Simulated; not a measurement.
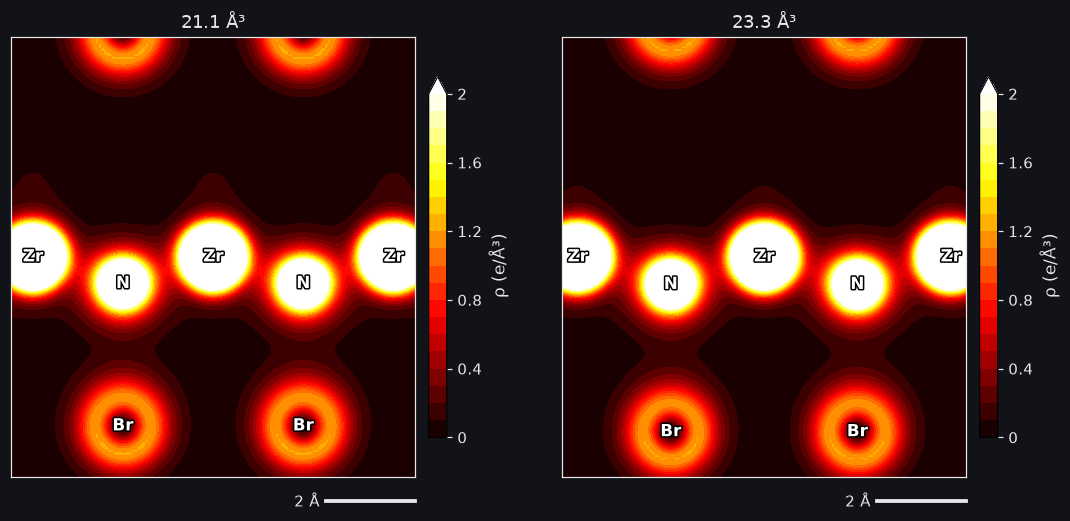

ZrBrN. The valence pseudo-density of cells scaled evenly to different volumes (given per atom above each panel), on the (100) plane of each (indices in the axes of the cell below), at one length scale and on one colour scale.

A structure from a database of computed crystals, not necessarily the ambient phase.

Method: Kohn-Sham DFT of a periodic cell, PBE, built-in PAW.

Core electrons are frozen (PAW), and the valence fields are smoothed inside the atomic spheres.

The largest cell:

```xyz
6
Lattice="3.6674 0.0000 0.0000 0.0000 4.1735 0.0000 0.0000 0.0000 9.1411" Properties=species:S:1:pos:R:3 pbc="T T T"
Zr    1.8337    0.0000    8.2452
Zr    0.0000    2.0867    0.8959
Br    1.8337    2.0867    3.0153
Br    0.0000    0.0000    6.1258
N     1.8337    2.0867    8.8622
N     0.0000    0.0000    0.2789
```

| volume (Å³/atom) | Zr–N contact in the plane (Å) | ρ at its midpoint (e/Å³) | pressure (GPa) | gap on the mesh (eV) | 
| --- | --- | --- | --- | --- |
| 21.08 | 2.104 | 0.726 | 8.2 | 1.83 | 
| 22.87 | 2.162 | ? | ? | ? | 
| 23.32 | 2.176 | 0.623 | −2.8 | 1.80 | 

### What values belong in the row with question marks?

Over the known rows ln ρ falls by 2.13 per Å of Zr–N distance (the line through the two), which gives 0.642 e/Å³ at 2.162 Å; the calculation gives 0.642 e/Å³. For the pressure, a straight line in volume between the neighbouring rows gives −0.6 GPa; the calculation gives −1.0, lower because pressure rises ever faster on compression. For the gap on the mesh, a straight line in volume between the neighbouring rows gives 1.81 eV; the calculation gives 1.81.

Timing: 3 timed runs behind this (PBE single point; inputs of 6 atoms) took 6.6 to 7.3 s of wall time each, on one thread of Intel Xeon at 2.3 GHz. Launch command: `dft run input.yaml --threads 1 --pin off --max-ram 3584MiB --backend cpu --events-out ev --progress --plain --runs-dir out`. The hosts were shared, and the program was a development build.
